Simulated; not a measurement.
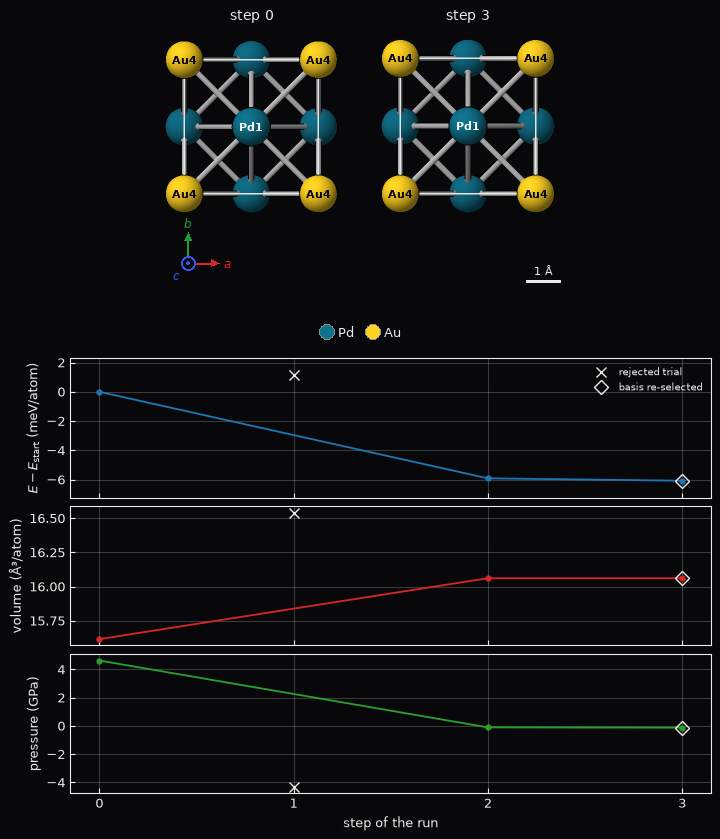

First and last geometry of a relaxation of a crystal of Pd3Au (built on the database_221 type) (coarse preliminary run), with the history of the run. Style: ball-and-stick. Shown: the cell of the calculation, along the c axis.

Case: structure listed in a database for this formula (Pm-3m, No. 221).

The calculation used DFT PBE, scalar-relativistic, plane waves, PAW.

The input:
```yaml
crystal:
  lattice:
    - [3.96767809, 0.0, 0.0]
    - [0.0, 3.96767809, 0.0]
    - [0.0, 0.0, 3.96767809]
  atoms:
    - { symbol: Pd, position: [0.5, 0.5, 0.0] }
    - { symbol: Pd, position: [0.5, 0.0, 0.5] }
    - { symbol: Pd, position: [0.0, 0.5, 0.5] }
    - { symbol: Au, position: [0.0, 0.0, 0.0] }
basis:
  ecutwfc: 420
kpoints:
  mp_grid: { grid: [4, 4, 4] }
hamiltonian:
  xc: pbe
scf:
  occupations: { method: gaussian, width: 0.1 }
  lower_state_search: "off"
output:
  forces: true
  stress: true
  eigenvalues: true
relax:
  adjacent_minimum: "off"
  f_tol: 0.04
  max_steps: 70
  cell: { stress_tol: 0.4 }
```

Launched with:
```bash
dft run input.yaml --threads 1 --pin off --max-ram 2560MiB --backend cpu --events-out ev --progress --plain --runs-dir out
```

Q: What do the curves and the structures tell?

A: It converged. The atoms keep their places relative to the cell (all moves are under 0.005 Å). Cell: a = b = c 3.968 → 4.005 Å (+0.9 %). Volume +2.9 %. Near-neighbour distances that change, for instance: Pd1–Au4 2.806 → 2.832 Å, Pd1–Pd2 2.806 → 2.832 Å. The space group stays Pm-3m (No. 221). The energy falls by 6.1 meV per atom in 1 accepted move (3 points after the start). All forces vanish by symmetry, so only the cell relaxes. The pressure goes from 4.63 to −0.12 GPa. The line search rejected the trial step at point 1 of the run. At 1 point the geometry stayed and the basis and grid were re-selected for the new cell (energy shift of 0.2 meV per atom at most each time).

| step | E − E(0), meV/atom | pressure, GPa | volume, Å³/atom | note |
| --- | --- | --- | --- | --- |
| 0 | 0.00 | 4.63 | 15.615 |  |
| 1 | 1.12 | -4.33 | 16.541 | rejected |
| 2 | -5.91 | -0.10 | 16.061 |  |
| 3 | -6.08 | -0.12 | 16.061 | same geometry, new basis |

Limits of the set-up: the k-point mesh is coarse for a cell with partly filled bands.

Time and hardware: the PBE cell relaxation behind this (4 atoms in its input) took 7.2 s of wall time on one thread of Arm Neoverse V2, with a peak memory of 0.32 GiB. The host was shared, and the program was a development build.
